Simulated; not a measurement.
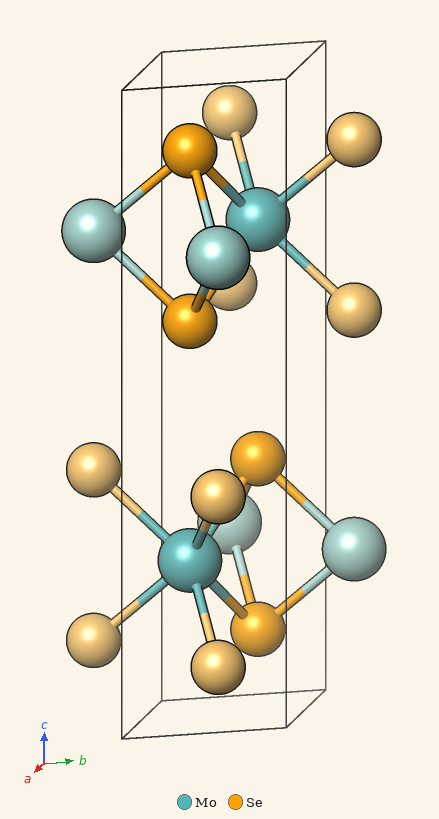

This ball-and-stick model is shown slightly off an axis. Thin lines show the conventional unit cell, with boundary atoms drawn in all their periodic places. Atoms outside the box are added where they are bonded to one inside, in fainter colours. Cell: a = 3.28 Å, b = 3.28 Å, c = 12.74 Å, α = 90.00°, β = 90.00°, γ = 120.00°.

The starting point was a structure listed in the Materials Project. Earlier steps of the study may have refined or changed the cell and positions. An electronic-structure calculation with the program was run on it.

### Summary of the structure:

Its composition is MoSe$_{2}$. The atoms follow space group P6_3/mmc (No. 194); the Bravais lattice is primitive hexagonal. The structure type is 2H molybdenite (MoS₂) type. Atoms per cell: 6 (2 Mo, 4 Se). The Mo atoms are each bonded to six Se in a trigonal prismatic arrangement at about 2.5 Å. The neighbours of Se are three Mo in a trigonal pyramidal arrangement at about 2.5 Å. Some metal-metal contacts may not be counted. The contacts within bonding distance build MoSe2 layers parallel to (001).

Method: DFT PBE+D3(BJ), scalar-relativistic, plane waves, PAW; E_cut = 420 eV, Brillouin-zone sampling on a 12×12×2 mesh, Gaussian smearing of 0.02 eV, no spin polarisation.

### What does the calculation say: metal or gapped?

A semiconductor at this level, with a gap of 0.75 eV, indirect.

### State the Bader charges by element.

Mo +0.96 e; Se -0.48 e.

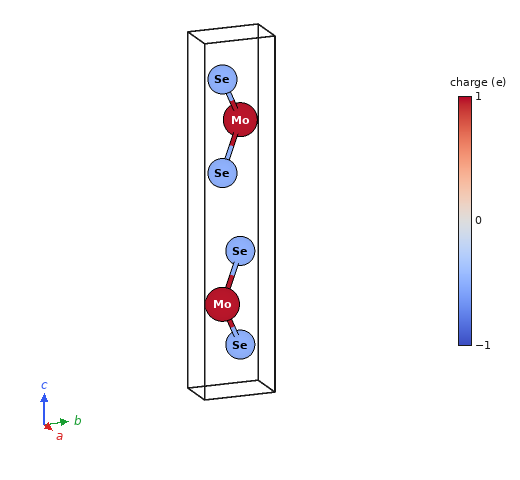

The atoms coloured by those charges. The run's cell of 6 atoms is drawn.

### Is this the optimised geometry for these settings?

Yes. All forces vanish to within 0.01 eV/Å. The pressure is 0.0 GPa, close to zero.

The PBE+D3(BJ) single point behind this (6 atoms in its input) needed 2.4 min on one thread of Intel Xeon at 2.7 GHz, with a peak memory of 0.76 GiB. The command was `dft run input.yaml --threads 1 --pin off --max-ram 2560MiB --backend cpu --events-out ev --progress --plain --runs-dir out`. The host was shared with other jobs. The program was a development build.
